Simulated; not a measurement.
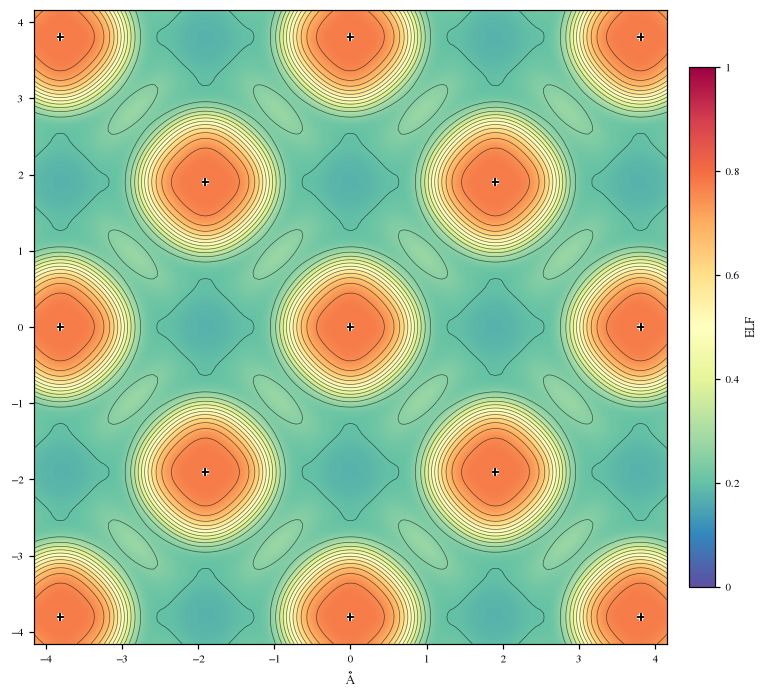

The ELF on a plane through atoms (crosses mark nuclei in the plane).

The calculation used DFT, LDA, PAW with the program's default frozen-core files, scalar-relativistic.

Candidates:
A. Rh, a = 3.81 Å, b = 3.81 Å, c = 3.81 Å, α = 90.00°, β = 90.00°, γ = 90.00°. Space group Fm-3m; a structure from a database of computed crystals, not necessarily the ambient phase; computed pressure about −12 GPa in this cell; computed without spin polarisation.
B. LuBi, a = 6.20 Å, b = 6.20 Å, c = 6.20 Å, α = 90.00°, β = 90.00°, γ = 90.00°. Space group Fm-3m; a structure from a database of computed crystals, not necessarily the ambient phase; computed pressure about −4 GPa in this cell.
C. Co, a = 2.47 Å, b = 2.47 Å, c = 4.02 Å, α = 90.00°, β = 90.00°, γ = 120.00°. Space group P6₃/mmc; a structure from a database of computed crystals, not necessarily the ambient phase; computed pressure about −14 GPa in this cell; spin-polarised.

Which candidate gave the map?

Answer. Candidate A: Rh on the (100) plane of the conventional cell, which holds Rh. Rh–Rh (2.69 Å): the ELF is about 0.25 at the midpoint; no shared electron pair shows on this line.

Time and hardware: 3 timed runs behind this needed 5.5 to 23 s of wall time each, on one thread of Arm Neoverse V2 (where recorded). Launch command of the longest: `dft run input.yaml --threads 1 --pin off --max-ram 3072MiB --backend cpu --events-out ev --progress --plain --runs-dir out`. Some hosts were shared, so the times are rough. The program was a development build.
